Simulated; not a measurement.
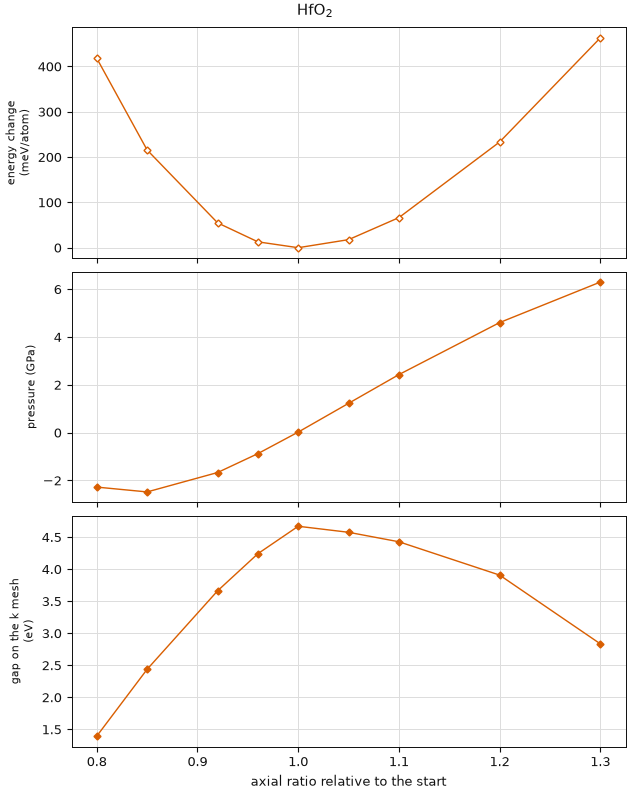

Caption: Energy change, pressure and gap on the k mesh against relative axial ratio for HfO₂, space group P4_2/nmc (No. 137).

The energy change is 418 meV/atom at relative axial ratio 0.80 and 463 meV/atom at 1.30; the lowest computed point is at relative axial ratio 1.00 (0 meV/atom). The pressure goes from −2.276 GPa at relative axial ratio 0.80 to 6.300 GPa at 1.30, not monotonically, with a low of −2.478 GPa at 0.85, and changes sign near 1.00. The gap on the k mesh stays open and runs from 1.395 eV at relative axial ratio 0.80 to 2.835 eV at 1.30, with its largest value, 4.670 eV, at 1.00.

Computed with an electronic-structure code: deformation of a crystal at fixed volume, lengths along the axis scaled against those across it, fractional coordinates fixed, by plane-wave density functional theory with PAW datasets, free energies less that of the undisturbed cell, pressure positive in compression; scalar-relativistic. Level: PBE, no spin polarisation.

- wave cutoff: 420 eV
- k mesh: 8×8×6
- occupations: Gaussian
- smearing width: 0.05 eV
- k shift: (0, 0, 0) (mesh steps)
- start: relaxed
- path: tetragonal
- axis direction: (0, 0, 1) (Cartesian unit vector)

The given structure:
```yaml
crystal:
  lattice:
    - [3.60430, 0.00000, 0.00000]
    - [0.00000, 3.60430, 0.00000]
    - [0.00000, 0.00000, 5.26397]
  atoms:
    - { symbol: Hf, position: [0.50000, 0.50000, 0.50000] }
    - { symbol: Hf, position: [0.00000, 0.00000, 0.00000] }
    - { symbol: O, position: [0.00000, 0.50000, 0.69325] }
    - { symbol: O, position: [0.50000, 0.00000, 0.80675] }
    - { symbol: O, position: [0.50000, 0.00000, 0.30675] }
    - { symbol: O, position: [0.00000, 0.50000, 0.19325] }
```

Note: the atomic fractions, and in a volume scan the shape, are frozen while scaling, which makes layered, chain and framework solids too stiff.

Time and hardware: 9 of the runs behind this (PBE single point; inputs of 6 atoms) needed 7.8 to 11 s of wall time each (median 8.2 s), on one thread of Arm Neoverse V2. Launch command: `dft run input.yaml --threads 1 --pin off --max-ram 2560MiB --backend cpu --events-out ev --progress --plain --runs-dir out`. The hosts were shared, so the times are rough. The program was a development build.
